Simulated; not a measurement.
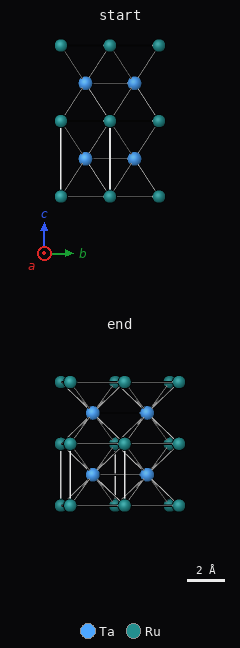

The structure of a crystal of TaRu (set up in Cmmm) before (top) and after (bottom) a relaxation, at one scale.

Style: ball-and-stick. Shown: the cell of the calculation, repeated 1 × 2 × 2 with one cell outlined, along the a axis.

Theory: DFT r2SCAN, scalar-relativistic, plane waves, PAW. (plane-wave cutoff 500 eV; k-point mesh 16 × 16 × 10; occupations gaussian; smearing width 0.1 eV; no spin polarisation; cell and atoms relaxed; force threshold 0.005 eV/Å; at most 80 steps)

Q: Summarise the run.

A: After 13 accepted moves (16 points after the start) the energy has fallen by 0.402 eV per cell of the calculation. All forces vanish by symmetry, so only the cell relaxes. The pressure goes from −5.20 to 0.00 GPa. The line search rejected the trial step at point 1 of the run, counted from 0. The SCF was repeated twice at an unchanged geometry on a basis and grid sized afresh for the cell, which shifted the energy by 12.0 meV per cell of the calculation at most. No atom moves by more than 0.005 Å relative to the cell. Cell: a = b 2.867 → 3.041 Å (+6.1 %), c 4.162 → 3.402 Å (−18.3 %), γ 109.5° → 90.0°. Volume −2.4 %. Among the contacts that change: Ta–Ta 3.308 → 4.300 Å, Ru–Ta 3.133 → 2.742 Å, Ta–Ta 2.867 → 3.041 Å, Ru–Ru 2.867 → 3.041 Å. The space group (tolerance 0.01 Å) goes from Cmmm (No. 65) to P4/mmm (No. 123).

A run of the r2SCAN cell relaxation behind this (2 atoms in its input) took 9 min on one thread of Intel Xeon Platinum 8259CL (Skylake/Cascade Lake), with a peak memory of 0.8 GiB. Launch command: `dft run input.yaml --threads 1 --pin off --max-ram 2560MiB --backend cpu --events-out ev --progress --plain --runs-dir out`. The host was shared, and the program was a development build.
